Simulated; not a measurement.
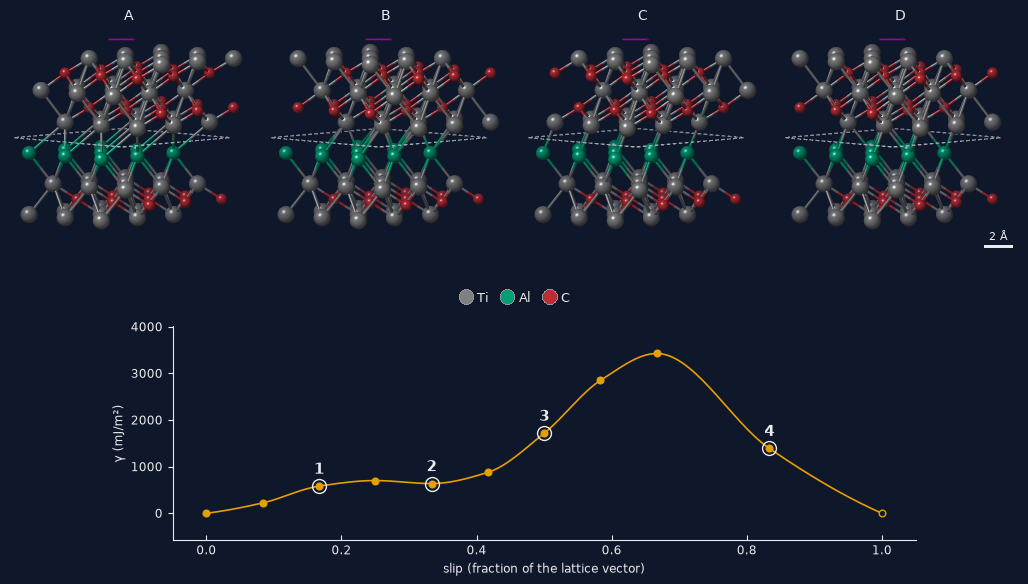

Energy scan for a crystal of Ti5Al2C3 (R-3m), in which the crystal above a cut along the (0 0 1) plane of the conventional cell (between a plane of Al below and one of Ti above, 2.29 Å apart) is slid rigidly by fractions of an in-plane lattice vector 5.28 Å long (a generalised stacking fault). One cut stands in each cell, which starts 16.1 Å high; nothing is relaxed, and the dashed outline marks the cut, the arrow on top the direction of slip. The frames are shuffled; the numbered points of the plot belong to them. Hollow markers are points alike by symmetry, not computed again. The picture is a ball-and-stick view of the layers on both sides of the cut, seen from the side, nearly along the cut plane.

Method: DFT PBEsol, scalar-relativistic, plane waves, PAW. Set-up: plane-wave cutoff 420 eV; k-point mesh 15 × 15 × 3; occupations gaussian; smearing width 0.15 eV; no spin polarisation. Energies (free energies at the smearing named) are counted from the relaxed crystal.

Match the frames to the points.

Answer. Point 1 is frame A (the slip 0.167, 582 mJ/m²); 2 is frame D (the slip 0.333, 638 mJ/m²); 3 is frame B (the slip 0.50, 1716 mJ/m²); 4 is frame C (the slip 0.833, 1392 mJ/m²). The curve starts and ends at zero, since a full lattice vector restores the crystal. Its highest computed point is 3427 mJ/m² at slip 0.667. The points are too sparse to place its extrema closely. Relaxation across the fault would lower the values.

Cost: 10 of the runs behind this (PBEsol single point; inputs of 10 atoms) took 37 to 72 s of wall time each (median 52 s), on 2 threads of Arm Neoverse V2. Launch command: `dft run input.yaml --threads 2 --pin off --max-ram 5120MiB --backend cpu --events-out ev --progress --plain --runs-dir out`. The hosts were shared, so the times are rough. The program was a development build.
